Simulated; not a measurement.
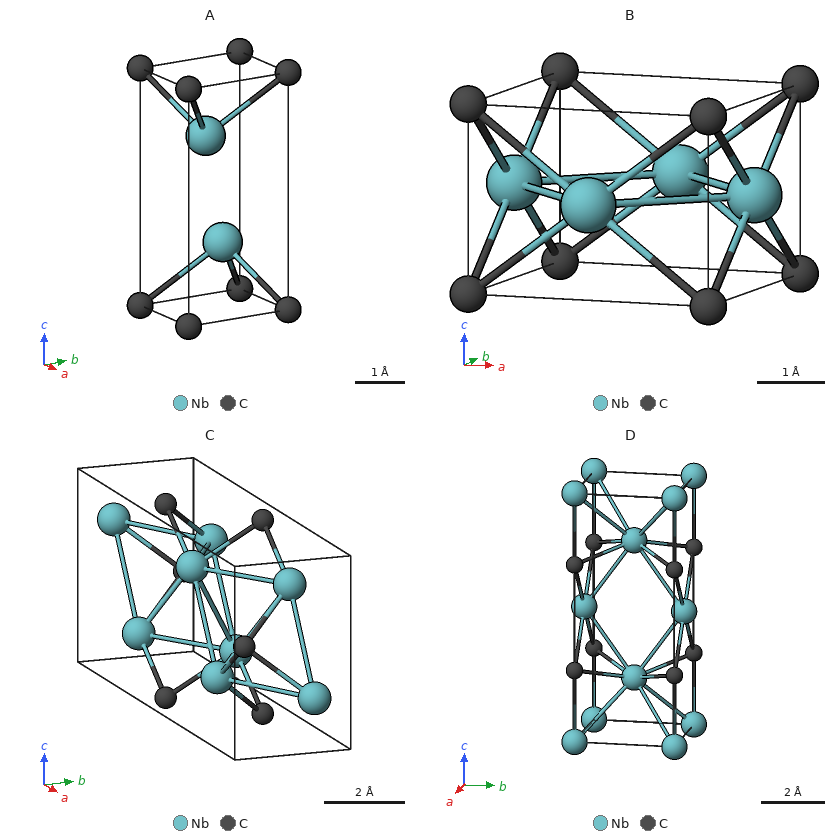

Four structures of Nb2C, each relaxed to rest (conventional cells in solid outline, small ones repeated, each panel with its own scale). Method: DFT PBE, scalar-relativistic, plane waves, PAW, without spin polarisation.

### Give the type and space group of each panel.

A: 3 atoms a cell on a primitive hexagonal lattice, P-3m1; B: 3 atoms a cell on a primitive tetragonal lattice, P4/mmm; C: 12 atoms a cell on a primitive orthorhombic lattice, Pnma; D: 6 atoms a cell on a primitive orthorhombic lattice, Pmmm.

### Rank them by energy, lowest first.

C, then A (+16 meV/atom), D (+323 meV/atom) and B (+821 meV/atom), energies at zero smearing.

### Collect the results in a table.

| panel | structure | E − E(lowest) (meV/atom) | volume (Å³/atom) | gap (eV) |
| --- | --- | --- | --- | --- |
| C | Pnma | 0 | 14.1 | metal |
| A | P-3m1 | 16 | 14.2 | metal |
| D | Pmmm | 323 | 13.9 | metal |
| B | P4/mmm | 821 | 14.1 | metal |

Some of these may be structure types tried for this composition rather than known phases, and the most stable form need not be among them. Gaps are taken on the k-mesh, the band path or extra points of each run.

Wall-clock times: PBE cell relaxation (3 runs, 3 to 12 atoms), 21 s to 9 min each on 1 to 2 threads; PBE single point (6 atoms), 1.9 min on one thread. They ran on Arm Neoverse V2. The times give a sense of scale, and aren't a controlled comparison. The hosts were shared, and the program was a development build.
